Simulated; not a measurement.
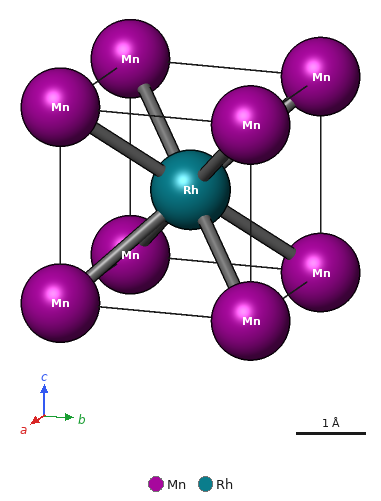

Normal modes of crystalline MnRh, space group Pm-3m (No. 221), at the zone centre. Style: ball-and-stick. Shown: the cell of the calculation, slightly off an axis.

All numbers below come from DFT LDA, scalar-relativistic, plane waves, PAW.

The input:
```yaml
crystal:
  lattice:
    - [2.9538933507, 0.0, 0.0]
    - [0.0, 2.9538933507, 0.0]
    - [0.0, 0.0, 2.9538933507]
  atoms:
    - { symbol: Mn, position: [0.0, 0.0, 0.0], spin: 3.52 }
    - { symbol: Rh, position: [0.5, 0.5, 0.5], spin: 0.67 }
basis:
  ecutwfc: 420
kpoints:
  mp_grid: { grid: [14, 14, 14] }
hamiltonian:
  xc: lda
scf:
  occupations: { method: gaussian, width: 0.2 }
output:
  eigenvalues: true
  populations: true
magnetization:
  spin_polarized: true
phonons:
  method: dfpt
  eigenvectors: true
```

Run as
```bash
dft run input.yaml --threads 1 --pin off --max-ram 3072MiB --backend cpu --events-out ev --progress --plain --runs-dir out
```

The frequencies depend somewhat on the k-mesh and the smearing.

**List the optical modes.**

The calculation's cell holds 2 atoms, so there are 3 optical modes, in 1 level. The optical modes span T₁u. No level is unstable.

| level | symmetry | frequency (cm⁻¹) | activity |
| --- | --- | --- | --- |
| 1 | T₁u | 238 | infrared-active |

In this calculation the crystal has no gap, so free carriers would screen its infrared response.

The displacement patterns (one member of each degenerate set):

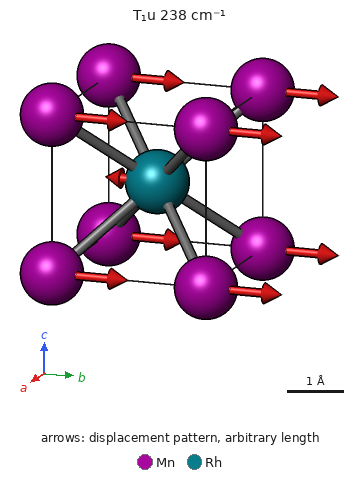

Timing: a run of the LDA phonon calculation behind this needed 93 s (wall time) on one thread of Arm Neoverse V2, with a peak memory of 1 GiB. The host was shared, and the program was a development build.
